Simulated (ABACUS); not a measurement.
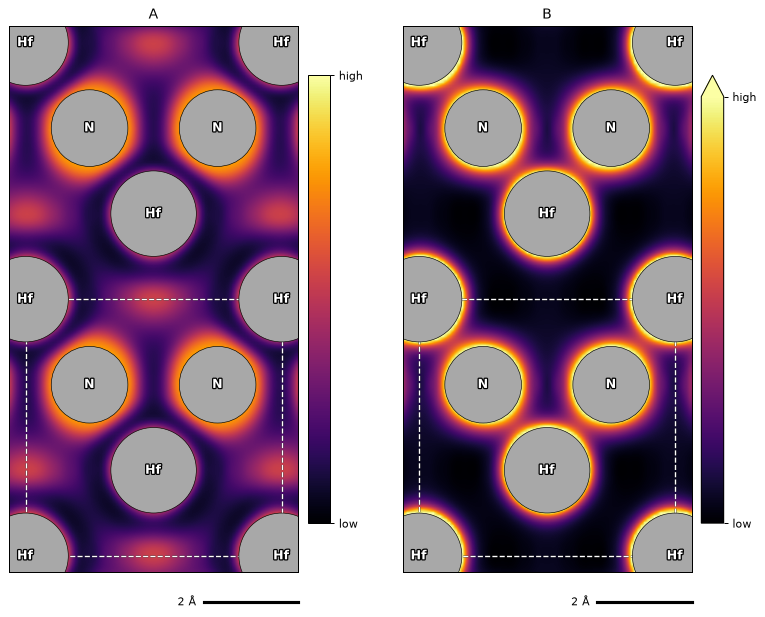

HfN: 2 fields on the (110) plane of the conventional cell, with unlabelled colour scales. Grey discs cover the atomic cores.

Space group P6₃/mmc; a cell that goes back to a database of computed crystals (as listed there, or changed since), not necessarily the ambient phase; computed pressure about 5 GPa in this cell.

Method: ABACUS 3.10.1, Kohn-Sham DFT of a periodic cell, PBE, PseudoDojo NC SR 0.4.1 PBE standard.

### Match the panels to the quantities (electron localisation function and valence pseudo-density).

Panel A: electron localisation function. Panel B: valence pseudo-density. From the grid: Hf–N (2.26 Å): ρ is about 0.48 e/Å³ halfway; the ELF peaks at about 0.80 in the valence shell of N, 0.6 Å from its nucleus, and is about 0.20 at the midpoint; no localised pair shows between them.

Timing: the PBE single point behind this (4 atoms in its input) took 31 s of wall time on 4 MPI ranks of Intel Xeon Platinum 8488C (Sapphire Rapids). Command: `OMP_NUM_THREADS=1 mpirun -np 4 abacus > log`. The host was shared with other jobs, which can slow a run.
